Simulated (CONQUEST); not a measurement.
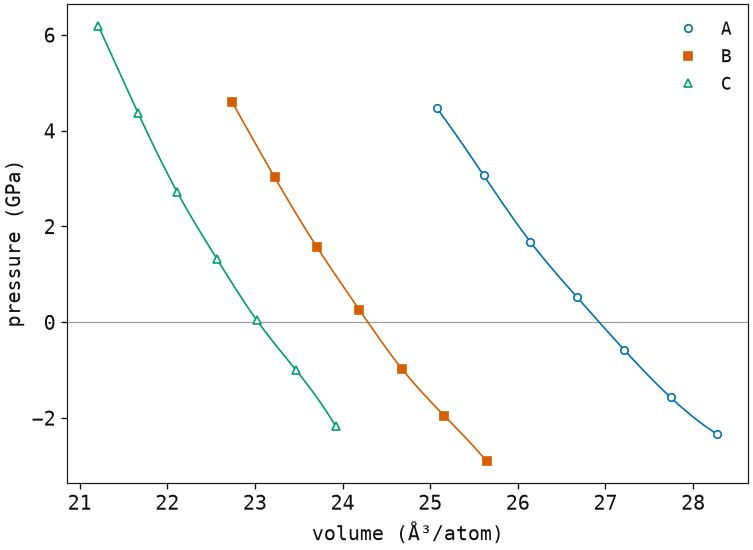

Plotted: pressure against volume, with one curve for each compound, for GeSe, SnS and SnSe (all in space group Pnma (No. 62)). The labels are replaced by letters.

Calculation (CONQUEST 1.3): DFT in numerical atomic orbitals with pseudopotentials, no spin polarisation; energies at scaled volumes of the given cell, shape and fractions fixed, counted from the fit's minimum, third-order Birch-Murnaghan fit. Level: PBEsol.

- occupations: Fermi–Dirac
- smearing width: 0.05 eV
- potentials: PseudoDojo NC PBEsol

Which letter stands for which compound?

A: SnSe; B: SnS; C: GeSe.

Keep in mind: the atomic fractions, and in a volume scan the shape, are frozen while scaling, which makes layered, chain and framework solids too stiff.

Time and hardware: 3 timed runs behind this (PBEsol equation of state) took 8.5 to 10 min of wall time each, on one thread of Intel Xeon 6975P-C (Granite Rapids) or Intel Xeon Platinum 8375C (Ice Lake). The hosts were shared with other jobs.
